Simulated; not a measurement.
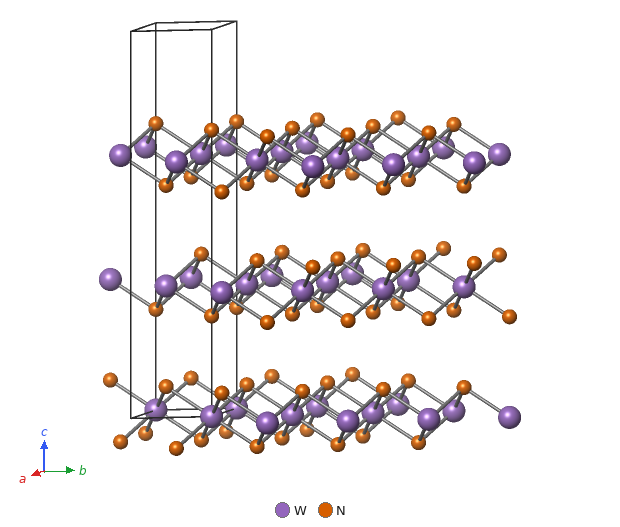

WN₂ (space group R-3m, No. 166): the end point of a relaxation with the program, DFT, PBE-D4, plane waves, PAW.

Bonds are taken as N–W below 2.3 Å; no other contact counts. The graph is simplified in the usual way: terminal and isolated atoms are pruned, two-connected atoms become edges.

### What kind of net remains, and which atoms are its nodes?

A binodal (3,6)-connected, two-periodic (layers) net: N is a 3-connected node; W is a 6-connected node, in the ratio 2:1.

### Does the net have a name?

It is the kgd net, known from the layers of CdI2 (1T type).

### How do the layers lie?

The layers lie parallel to (001).

### Give the point symbol of each node (shortest cycle at each angle).

N: 4^3; W: 4^6.6^6.8^3.

The simplified net, drawn on the atoms' positions. Nodes are coloured by element. One layer is drawn. Edges to nodes outside the piece are drawn as stubs.

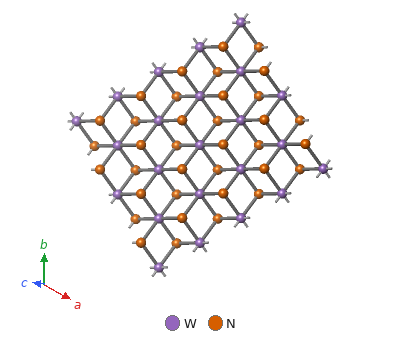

Run time: the PBE-D4 relaxation behind this (3 atoms in its input) took 13 s of wall time on 2 threads of Intel Xeon Platinum 8488C (Sapphire Rapids). The host was shared with other jobs. The program was a development build.
